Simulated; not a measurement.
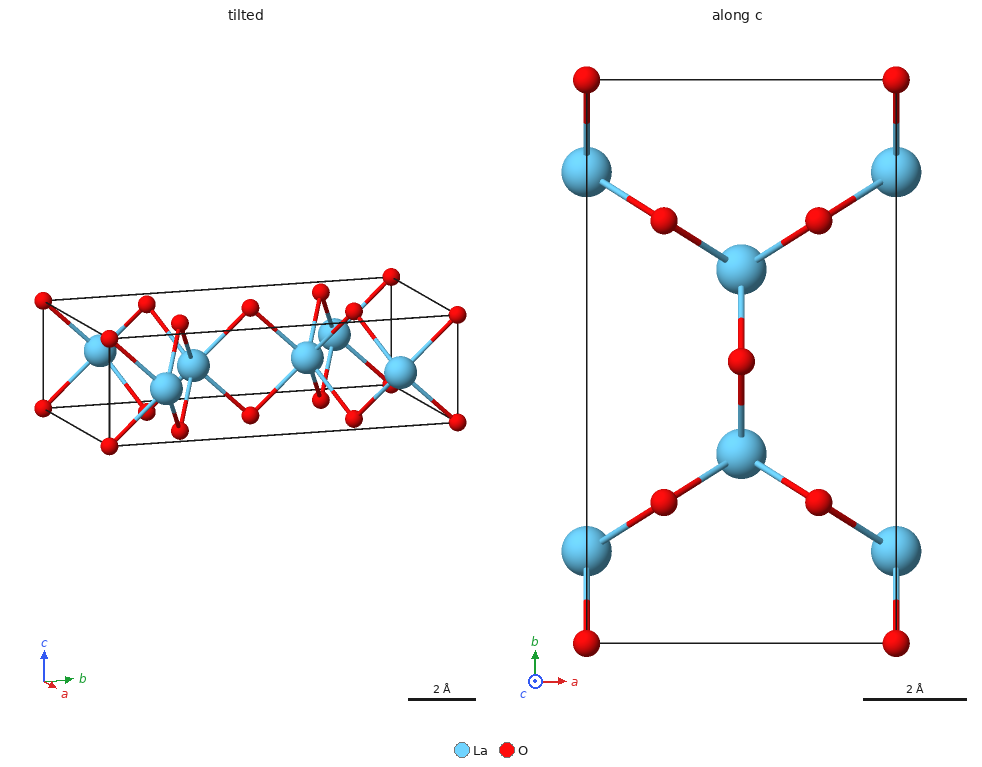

An orthographic ball-and-stick view of the structure, slightly off an axis and along the c axis. Thin lines show the conventional unit cell, with boundary atoms drawn in all their periodic places. Cell: a = 6.047 Å, b = 11.006 Å, c = 3.279 Å, α = 90.00°, β = 90.00°, γ = 90.00°.

State composition, symmetry and coordination.

Formula: La2O3. The structure has Cmmm (No. 65) symmetry and a base-centred orthorhombic lattice. There are 10 atoms in the cell: 4 La, 6 O. The coordination shell of La holds six O in a trigonal prismatic arrangement at about 2.4 Å. O bonds to four La in a distorted square planar arrangement at about 2.4 Å. The bonds build a three-dimensional framework.

The structure comes from a structure based on an entry of the Crystallography Open Database. The cell was then strained or its atoms displaced on purpose. A calculation with the program used it as input.

At this level of theory the cell isn't at rest (compressed, at 5 GPa), so its distances can differ from those at equilibrium, the more so the softer the solid.

Time and hardware: the PBE single point behind this (5 atoms in its input) took 4.7 s on 4 threads of Intel Xeon Platinum 8259CL (Skylake/Cascade Lake), with a peak memory of 0.58 GiB. The host was shared, and the program was a development build.
